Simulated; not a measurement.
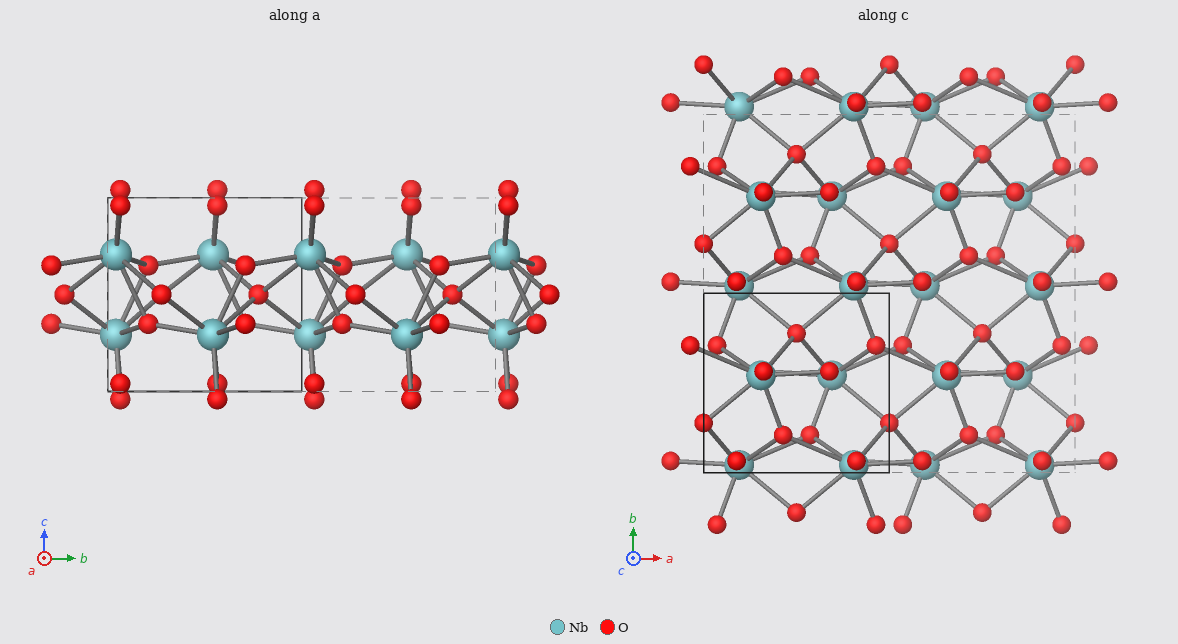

Shown here is a ball-and-stick view of the crystal, taken along the a axis and along the c axis. A 2×2×1 array of cells is drawn; the conventional unit cell has the solid edges. A few atoms beyond the faces are included.

Nb2O5, space group C2 (No. 5), a = 5.96 Å, b = 5.09 Å, c = 5.74 Å, α = 90.00°, β = 117.75°, γ = 90.00°.

Computational set-up: unnamed code, DFT PBEsol, scalar-relativistic, plane waves, PAW, a 420 eV plane-wave basis, k-points about 0.21 Å⁻¹ apart, Gaussian smearing of 0.05 eV, no spin polarisation.

What does the calculation say: metal or gapped?

Answer. A semiconductor at this level, with a gap of 1.89 eV on the k-mesh (the true edges may lie between mesh points, so the gap can be somewhat smaller).

What is the pressure at this volume?

Answer. The computed pressure is 0.0 GPa, close to zero.

The model was built from a structure listed in the Materials Project. Earlier steps of the study may have refined or changed the cell and positions. A calculation with the program used it as input.

Time and hardware: a run of the PBEsol single point behind this (7 atoms in its input) took 21 s (wall time) on 2 threads of Intel Xeon Platinum 8259CL (Skylake/Cascade Lake), with a peak memory of 0.51 GiB. The host was shared, and the program was a development build.
